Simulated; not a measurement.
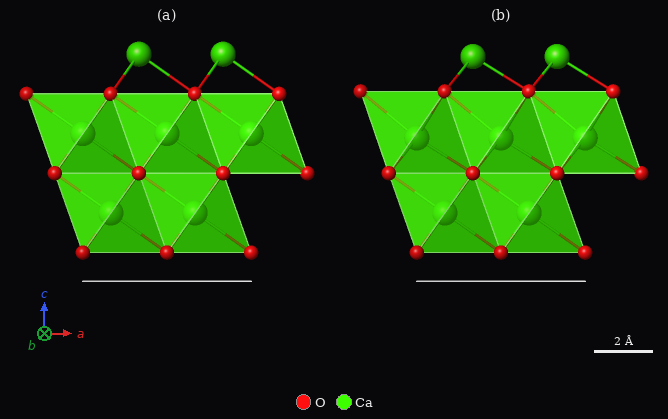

The structure of a slab of composition CaO (cut from the Fm-3m phase) before (left) and after (right) a constrained relaxation, at one scale.

The picture is a polyhedral view of the cell of the calculation, outlined in the plane, without the vacuum (origin shifted), seen along the b axis.

Case: clean slab, lower planes held. The slab is the (1 1 1) face of CaO. 12 atoms are held fixed.

These are results of DFT PBE+D3(BJ), scalar-relativistic, plane waves, PAW, not measurements. Settings: plane-wave cutoff 420 eV; k-point mesh 3 × 3 × 1; occupations gaussian; smearing width 0.05 eV; no spin polarisation; dipole correction; atoms relaxed in a fixed cell; force threshold 0.03 eV/Å; at most 70 steps.

Describe what moved and what it gained.

The largest moves, 0.15 Å, are those of Ca atoms. By element the largest moves are Ca 0.15 Å, O 0.08 Å. The cell stays as it was. Some distances before and after: Ca–O 2.392 → 2.535 Å, Ca–Ca 3.382 → 3.260 Å, Ca–O 2.392 → 2.300 Å, Ca–Ca 3.382 → 3.440 Å. Bond angles that change, for instance: Ca–O–Ca 180.0° → 172.3°, O–Ca–O 180.0° → 172.6°, Ca–O–Ca 90.0° → 83.7°. The energy falls by 0.688 eV per cell of the calculation in 3 geometry steps. The largest force component left free by the constraints goes from 1.5 to 0.026 eV/Å. The run took 49 s on 4 threads of Arm Neoverse V2, on a shared host, peak memory 1.6 GiB.
